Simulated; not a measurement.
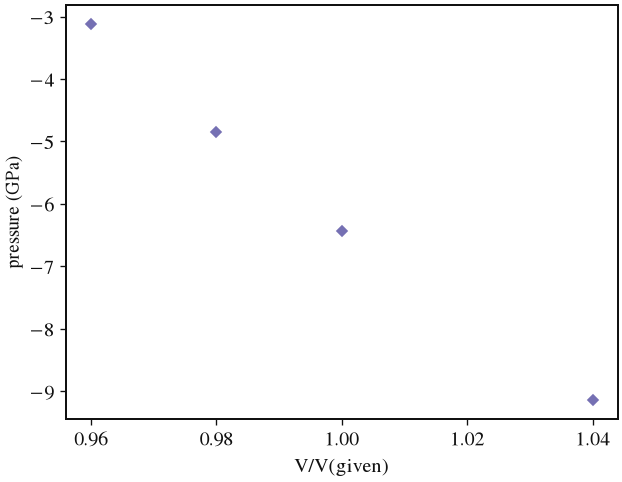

The figure shows the pressure against V/V(given) for LuP, space group Fm-3m (No. 225).

Starting cell:
```xyz
2
Lattice="0.0000 2.7619 2.7619 2.7619 0.0000 2.7619 2.7619 2.7619 0.0000" Properties=species:S:1:pos:R:3 pbc="T T T"
Lu    0.0000    0.0000    0.0000
P     2.7619    2.7619    2.7619
```

How it was computed, with an electronic-structure code: periodic Kohn-Sham DFT of a crystal at fixed atoms, scaled to the stated factor times the given cell; pressure positive in compression. Level: LDA.

```tsv
setting	value
method	frozen-core PAW
relativity	scalar
k mesh	11×11×11
occupations	Fermi–Dirac
smearing width	0.03 eV
wave cutoff	420 eV
PAW set	soft_2
```

V(given) is 21.07 Å³/atom.

The point at V/V(given) 1.02 is left out of the plot. What does the calculation give there?

```json
{"V/V(given)": "1.02", "pressure (GPa)": "-7.849"}
```

Limits of the calculation: PAW files made with PBE; no spin-orbit coupling on heavy atoms; the volumes run don't bracket the minimum of the energy, so any equilibrium value is extrapolated.

Run times: 5 timed runs behind this (inputs of 2 atoms) took 4 to 14 s of wall time each (median 5.2 s), on one thread of Arm Neoverse V2. Launch command: `dft run input.yaml --threads 1 --pin off --max-ram 2048MiB --backend cpu --events-out ev --progress --plain --runs-dir out`. The hosts were shared with other jobs. The program was a development build.
